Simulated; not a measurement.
**Geometry relaxation, with input and output: TaN (part 2 of 2)**

TaN (P6/mmm, 6 atoms in the cell); DFT PBEsol, scalar-relativistic, plane waves, PAW, no spin polarisation; cutoff 420 eV, 12×12×12 k-mesh, Gaussian smearing of 0.1 eV. The structure derives from an entry of the Crystallography Open Database.

Geometry of the input (Å; fractional positions):
```
5.1850  0.0000  0.0000
-2.5925  4.4903  0.0000
0.0000  0.0000  2.9080
Ta 0.0000  0.0000  0.0000
Ta 0.3333  0.6667  0.5000
Ta 0.6667  0.3333  0.5000
N  0.5000  0.0000  0.0000
N  0.5000  0.5000  0.0000
N  0.0000  0.5000  0.0000
```

```
basis re-selected at this cell: Δ(F+E_penalty+E_count) = -1.653e-5 eV, ΔP = +0.000 GPa vs the last step (what re-selecting the basis moved, of the pressure what is left beyond the Pulay correction that the steps carried, after the strain that the cell walked since its last selection, with what the two solves' SCF thresholds leave and, on support functions, any second-order correction that the steps lacked; it is no measure of the basis error at this ecutwfc). This SCF's stress stands 1.27e-3 GPa from its target on what of the cell is left free (relax.cell.stress_tol is 5.00e-2 GPa) and its largest allowed force component is 3.55e-17 eV/Å (relax.f_tol is 5.00e-3 eV/Å): within both
SCF converged after 4 iterations
Free energy (F): -30560.264077 eV
Harris-Foulkes:  -30560.264077 eV  (|F-HF|=1.82e-11)
Internal energy: -30560.260822 eV  (E = F + TS)
E sigma→0 (E₀):  -30560.262450 eV
Entropy (-TS):   -0.003255 eV (-0.543 meV/atom)
Fermi energy:    19.408143 eV
--- Per-component energies (eV) ---
  E_band       = -226.516495
  E_kinetic    = 1496.886192
  E_local      = -2083.025425  (includes V_loc(G=0)·N_el)
  E_nonlocal   = 188.727231
  E_hartree    = 709.311899
  E_xc         = -832.411415
  E_vxc        = -843.303144  (∫ρ·V_xc dr)
  E_paw        = -25185.933586  (= ΣΔE_a)
  E_vpaw       = -404.425837  (= ΣTr[D̂ρ^β])
  E_aug_tail   = 0.000874  (compensation charges beyond the density's cutoff)
  E_ewald      = -4854.541827
  E_core_change = 0.725236  (= ΣΔE_core)
  E_smearing   = -0.003255  (= −TS)
  E_closure    = 0.000000  (closes the sum)
  Σ components = -30560.264077   (vs F -30560.264077, Δ=0.00e0)
--- Forces (eV/Å), atoms counted from 1 ---
  atom   1  Ta     0.00000000     0.00000000     0.00000000
  atom   2  Ta     0.00000000    -0.00000000     0.00000000
  atom   3  Ta     0.00000000     0.00000000    -0.00000000
  atom   4  N     -0.00000000     0.00000000    -0.00000000
  atom   5  N      0.00000000     0.00000000     0.00000000
  atom   6  N      0.00000000     0.00000000     0.00000000
  max |Σ_I F_I| component: 2.78e-17 eV/Å
--- Stress (GPa, compression-positive) ---
        0.001273       0.000000       0.000000
        0.000000       0.001273      -0.000000
        0.000000      -0.000000       0.000593
  P = ⅓ Tr σ = 0.0010 GPa (0.010 kbar)
--- Band table (eV; the first three rows and the last of 133) ---
  k-point 0: bands = ["-49.7850", "-49.7384", "-49.4487", "-16.7061", "-16.7061", "-16.3220", "-16.3220", "-16.1020", "-15.9942", "-15.9942", "-15.9666", "-15.2268", "1.0054", "4.2540", "4.2540", "9.0955", "12.1796", "12.1796", "13.2328", "13.2328", "13.8049", "16.2362", "16.3428", "16.3428", "16.8655", "17.2621", "18.1018", "18.1018", "20.2167", "20.2167", "20.5241", "21.5450", "21.5450"]
  k-point 1: bands = ["-49.7817", "-49.7352", "-49.4461", "-16.6954", "-16.6954", "-16.3110", "-16.3110", "-16.1708", "-16.0282", "-15.9927", "-15.9927", "-15.2732", "1.1648", "4.1798", "4.1798", "9.3541", "12.1874", "12.1874", "13.1713", "13.1713", "13.7702", "15.9379", "15.9379", "16.1637", "16.9011", "17.5756", "18.2617", "18.2617", "20.3256", "20.3256", "20.6029", "21.6779", "21.6779"]
  k-point 2: bands = ["-49.7727", "-49.7265", "-49.4391", "-16.6660", "-16.6660", "-16.3546", "-16.2800", "-16.2800", "-16.1934", "-15.9895", "-15.9895", "-15.3984", "1.6118", "3.9783", "3.9783", "10.0867", "12.1629", "12.1629", "13.0429", "13.0429", "13.3740", "15.2341", "15.2341", "16.4343", "17.0000", "18.4096", "18.6672", "18.6672", "19.6842", "19.6842", "20.8266", "22.0203", "22.0203"]
  k-point 132: bands = ["-49.7133", "-49.7133", "-49.4103", "-16.9527", "-16.9527", "-16.5987", "-16.3366", "-16.3366", "-16.0837", "-15.9911", "-15.9911", "-15.8682", "3.0817", "3.6123", "3.6123", "11.4522", "11.4522", "12.3887", "12.3887", "12.6973", "12.7168", "13.0886", "15.7000", "15.7000", "16.9215", "16.9215", "17.5750", "21.9552", "21.9552", "22.0362", "22.0362", "22.0429", "23.1886"]
--- Relaxed structure (5 steps of the walk, 5 accepted, 2 SCFs on fresh bases) ---
  F+E_penalty+E_count = -30560.26407731 eV   max|allowed force component| = 3.547e-17 eV/Å   (the final SCF, on the basis selected at the relaxed cell)
  cell:  # Å, volume = 68.1274 Å³
    - [5.205089414327478, 0.0, 1.633392089900811e-34]
    - [-2.602544707163739, 4.5077396617770615, -1.7007954475720666e-34]
    - [8.015750760456921e-35, -6.298089883216153e-35, 2.9035873958845153]
  atoms:
    - { symbol: Ta, position: [8.306041303747804e-35, 1.0485858089054782e-34, -1.0646281481793966e-34] }
    - { symbol: Ta, position: [0.33333333333333326, 0.6666666666666666, 0.49999999999999994] }
    - { symbol: Ta, position: [0.6666666666666667, 0.33333333333333326, 0.49999999999999994] }
    - { symbol: N, position: [0.5, -4.37817298076151e-36, 2.9594862358391467e-35] }
    - { symbol: N, position: [0.5, 0.49999999999999994, 1.7123088274013787e-35] }
    - { symbol: N, position: [-2.7755575615628914e-17, 0.49999999999999994, 2.948706828678924e-35] }
```

Trajectory as extended XYZ (Å, eV, eV/Å), 7 frames, from step=1 to step=7:
```
6
Lattice="5.1850 0.0000 0.0000 -2.5925 4.4903 0.0000 0.0000 0.0000 2.9080" Properties=species:S:1:pos:R:3:forces:R:3 step=1 energy=-30560.26070 pressure_GPa=1.57
Ta    0.0000    0.0000    0.0000    0.0000   0.0000   0.0000
Ta    0.0000    2.9936    1.4540    0.0000   0.0000   0.0000
Ta    2.5925    1.4968    1.4540    0.0000   0.0000   0.0000
N     2.5925    0.0000    0.0000    0.0000   0.0000   0.0000
N     1.2962    2.2452    0.0000    0.0000   0.0000   0.0000
N    -1.2962    2.2452    0.0000    0.0000   0.0000   0.0000
6
Lattice="5.2223 0.0000 0.0000 -2.6112 4.5227 0.0000 0.0000 0.0000 2.8960" Properties=species:S:1:pos:R:3:forces:R:3 step=2 energy=-30560.25921 pressure_GPa=-0.83
Ta    0.0000    0.0000    0.0000    0.0000   0.0000   0.0000
Ta    0.0000    3.0151    1.4480    0.0000   0.0000   0.0000
Ta    2.6112    1.5075    1.4480    0.0000   0.0000   0.0000
N     2.6112    0.0000    0.0000    0.0000   0.0000   0.0000
N     1.3056    2.2613    0.0000    0.0000   0.0000   0.0000
N    -1.3056    2.2613    0.0000    0.0000   0.0000   0.0000
6
Lattice="5.2048 0.0000 0.0000 -2.6024 4.5075 0.0000 0.0000 0.0000 2.9031" Properties=species:S:1:pos:R:3:forces:R:3 step=3 energy=-30560.26275 pressure_GPa=0.07
Ta    0.0000    0.0000    0.0000    0.0000   0.0000   0.0000
Ta    0.0000    3.0050    1.4516    0.0000   0.0000   0.0000
Ta    2.6024    1.5025    1.4516    0.0000   0.0000   0.0000
N     2.6024    0.0000    0.0000    0.0000   0.0000   0.0000
N     1.3012    2.2537    0.0000    0.0000   0.0000   0.0000
N    -1.3012    2.2537    0.0000    0.0000   0.0000   0.0000
6
Lattice="5.2047 0.0000 0.0000 -2.6023 4.5074 0.0000 0.0000 0.0000 2.9036" Properties=species:S:1:pos:R:3:forces:R:3 step=4 energy=-30560.26274 pressure_GPa=0.02
Ta    0.0000    0.0000    0.0000    0.0000   0.0000   0.0000
Ta    0.0000    3.0049    1.4518    0.0000   0.0000   0.0000
Ta    2.6023    1.5025    1.4518    0.0000   0.0000   0.0000
N     2.6023    0.0000    0.0000    0.0000   0.0000   0.0000
N     1.3012    2.2537    0.0000    0.0000   0.0000   0.0000
N    -1.3012    2.2537    0.0000    0.0000   0.0000   0.0000
6
Lattice="5.2047 0.0000 0.0000 -2.6023 4.5074 0.0000 0.0000 0.0000 2.9036" Properties=species:S:1:pos:R:3:forces:R:3 step=5 energy=-30560.26409 pressure_GPa=0.05
Ta    0.0000    0.0000    0.0000    0.0000   0.0000   0.0000
Ta    0.0000    3.0049    1.4518    0.0000   0.0000   0.0000
Ta    2.6023    1.5025    1.4518    0.0000   0.0000   0.0000
N     2.6023    0.0000    0.0000    0.0000   0.0000   0.0000
N     1.3012    2.2537    0.0000    0.0000   0.0000   0.0000
N    -1.3012    2.2537    0.0000    0.0000   0.0000   0.0000
6
Lattice="5.2051 0.0000 0.0000 -2.6025 4.5077 0.0000 0.0000 0.0000 2.9036" Properties=species:S:1:pos:R:3:forces:R:3 step=6 energy=-30560.26406 pressure_GPa=0.00
Ta    0.0000    0.0000    0.0000    0.0000   0.0000   0.0000
Ta    0.0000    3.0052    1.4518    0.0000   0.0000   0.0000
Ta    2.6025    1.5026    1.4518    0.0000   0.0000   0.0000
N     2.6025    0.0000    0.0000    0.0000   0.0000   0.0000
N     1.3013    2.2539    0.0000    0.0000   0.0000   0.0000
N    -1.3013    2.2539    0.0000    0.0000   0.0000   0.0000
6
Lattice="5.2051 0.0000 0.0000 -2.6025 4.5077 0.0000 0.0000 0.0000 2.9036" Properties=species:S:1:pos:R:3:forces:R:3 step=7 energy=-30560.26408 pressure_GPa=0.00
Ta    0.0000    0.0000    0.0000    0.0000   0.0000   0.0000
Ta    0.0000    3.0052    1.4518    0.0000   0.0000   0.0000
Ta    2.6025    1.5026    1.4518    0.0000   0.0000   0.0000
N     2.6025    0.0000    0.0000    0.0000   0.0000   0.0000
N     1.3013    2.2539    0.0000    0.0000   0.0000   0.0000
N    -1.3013    2.2539    0.0000    0.0000   0.0000   0.0000
```

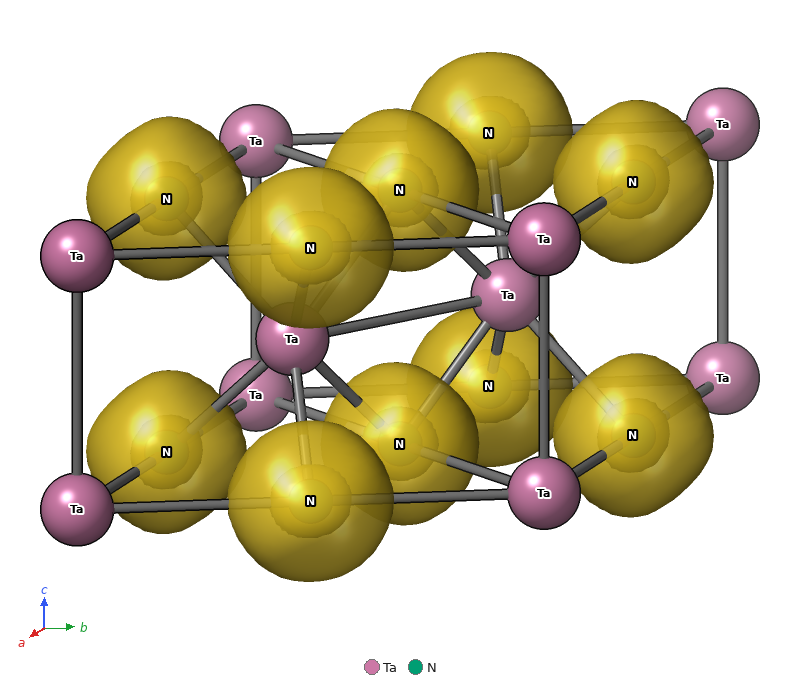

Isosurface of the ELF at 0.65 (yellow), seen slightly off an axis. Core shells and regions of very low density are left out. Sticks mark near contacts. The outline is the cell set on symmetry axes. Along the contacts the grid gives the following. Ta–N (2.09 Å): the ELF is about 0.25 at the midpoint (a polar contact without a shared pair, in a metal). Ta–Ta (2.90 Å): the ELF is about 0.40 at the midpoint (no shared electron pair). The plotted fields are those of the smooth pseudo-waves, so they aren't physical inside the PAW spheres.

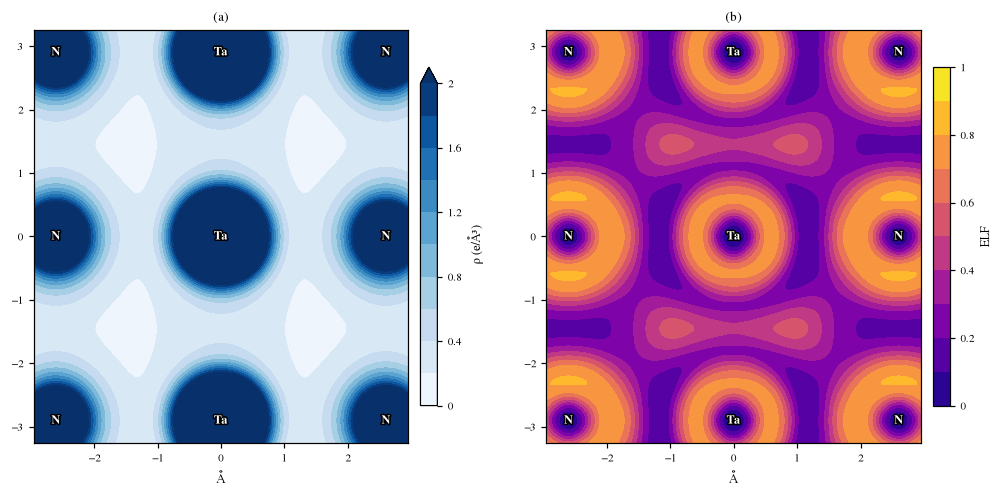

(a) valence pseudo-density; (b) ELF on the (100) plane of the conventional cell. The section cuts through Ta and N sites. Ta–Ta (2.90 Å): ρ at the midpoint is about 0.34 e/Å³; the ELF is about 0.40 at the midpoint; no shared electron pair. Away from the nuclei the density in this plane falls to 0.17 e/Å³ at its lowest. The strong features right at Ta lie inside the PAW spheres (semicore, d or f shells) and say nothing about bonding.

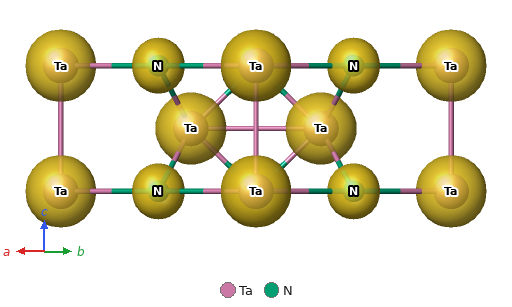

Isosurface of the valence charge density (pseudo) at 1.5 e/Å³ (yellow), seen along [110]. Sticks mark near contacts. The outline is the cell set on symmetry axes. At this value the density breaks into separate islands; it holds about 55 % of the electrons treated as valence (semicore included). It is pinched off along the Ta–N (2.09 Å), Ta–Ta (2.90 Å) and Ta–Ta (3.01 Å) contacts. On the grid the lowest density along these lines, outside the cores, is 0.73 e/Å³ (Ta–N, 2.09 Å), 0.34 e/Å³ (Ta–Ta, 2.90 Å) and 0.26 e/Å³ (Ta–Ta, 3.01 Å).

Key numbers:

```json
{"quantity": "outcome", "value": "converged"}
{"quantity": "space group (tolerance 0.01 Å)", "value": "P6/mmm (191)"}
{"quantity": "electrons treated", "value": "54"}
{"quantity": "free energy", "value": "−30560.2641 eV"}
{"quantity": "Fermi energy", "value": "19.408 eV"}
{"quantity": "gap on the k-point mesh", "value": "none (metallic)"}
{"quantity": "pressure", "value": "0.00 GPa"}
{"quantity": "final volume", "value": "68.13 Å³"}
{"quantity": "largest force (length of the vector) at the end", "value": "under 0.001 eV/Å"}
{"quantity": "final cell", "value": "a = 5.205 Å, b = 5.205 Å, c = 2.904 Å, α = 90.00°, β = 90.00°, γ = 120.00°"}
{"quantity": "hardware", "value": "4 threads of Intel Xeon (Granite Rapids), 32 GiB of memory available, shared host"}
{"quantity": "wall time", "value": "17 s (CPU time 63 s)"}
{"quantity": "peak memory", "value": "0.61 GiB"}
```

Remarks:

Spin–orbit coupling is left out, which matters for Ta.
